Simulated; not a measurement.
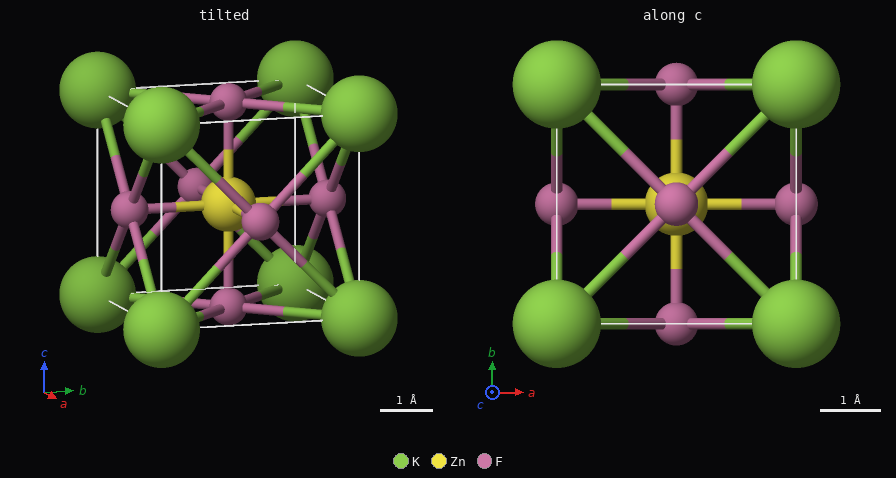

This ball-and-stick model is shown slightly off an axis and along the c axis. The parallelepiped is the conventional unit cell.

Unit-cell dimensions: a = 4.05 Å, b = 4.05 Å, c = 4.05 Å, α = 90.00°, β = 90.00°, γ = 90.00°.

Q: What is the formula unit?

A: KZnF$_{3}$. The cell holds 1 K, 1 Zn, 3 F, counting shared atoms by their share.

Q: Name the space group.

A: Pm-3m (No. 221), with K on 1a, Zn on 1b and F on 3c.

Q: What structure family is shown?

A: Cubic perovskite.

Q: What is Zn bonded to?

A: Each Zn has six F in an octahedral arrangement at about 2.0 Å.

Origin of the cell: a structure listed in the Materials Project. Earlier steps of the study may have refined or changed the cell and positions. A calculation with the program used it as input.

Timing: a run of the calculation behind this (5 atoms in its input, 2 SCF iterations) took 5.1 s of wall time on one thread of Arm Neoverse V2, with a peak memory of 0.33 GiB. The host was shared, and the program was a development build.
